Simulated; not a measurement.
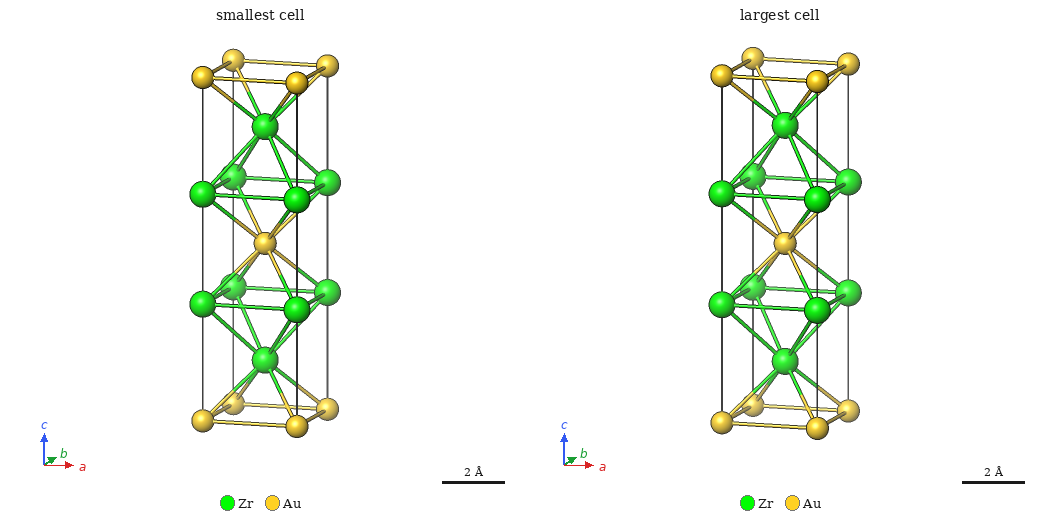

Zr₂Au, space group I4/mmm (No. 139), relaxed (cell and atoms, zero pressure) with four choices of dispersion term on top of PBEsol; the smallest and the largest of the relaxed conventional cells are drawn to one scale (sticks follow a distance rule). The start was a structure as deposited in the Crystallography Open Database.

Alike in all runs: unnamed code; functional PBEsol; potentials built-in PAW; cutoff 420 eV; k mesh 11 × 11 × 11 on the run's cell of 3 atoms; occupations fermi-dirac, width 0.05 eV; no spin polarisation; no spin-orbit coupling. All runs are metallic.

| level | volume (Å³/atom) | a (Å) | c (Å) |
| --- | --- | --- | --- |
| D3(BJ)-ATM | 19.91 | 3.236 | 11.409 |
| D3(BJ) | 19.76 | 3.226 | 11.388 |
| none | ? | ? | ? |
| D4 | 20.27 | 3.257 | 11.465 |

> What does none give?

Volume 20.49 Å³/atom; a 3.269 Å; c 11.506 Å. That is the largest volume of all.

> Order the levels by the relaxed volume, smallest first.

D3(BJ) (19.76 Å³/atom), D3(BJ)-ATM (19.91 Å³/atom), D4 (20.27 Å³/atom), none (20.49 Å³/atom). Rows within a few tenths of a per cent can't be told apart.

Caveat: the plane-wave basis is chosen anew once the cell has moved, so the energies of steps on either side of that aren't comparable; pairwise dispersion terms can overbind metals strongly; spin-orbit coupling is left out, which matters for Au, if less for volumes and forces than for levels.

Time and hardware: 4 timed runs behind this (inputs of 3 atoms) needed 15 to 30 s of wall time each, on 2 threads of Intel Xeon 6975P-C (Granite Rapids). For example: PBEsol cell relaxation, 19 s; PBEsol+D3(BJ) cell relaxation, 25 s; PBEsol+D4 cell relaxation, 30 s. The times give a sense of scale, and aren't a controlled comparison. The hosts were shared, so the times are rough. The program was a development build.
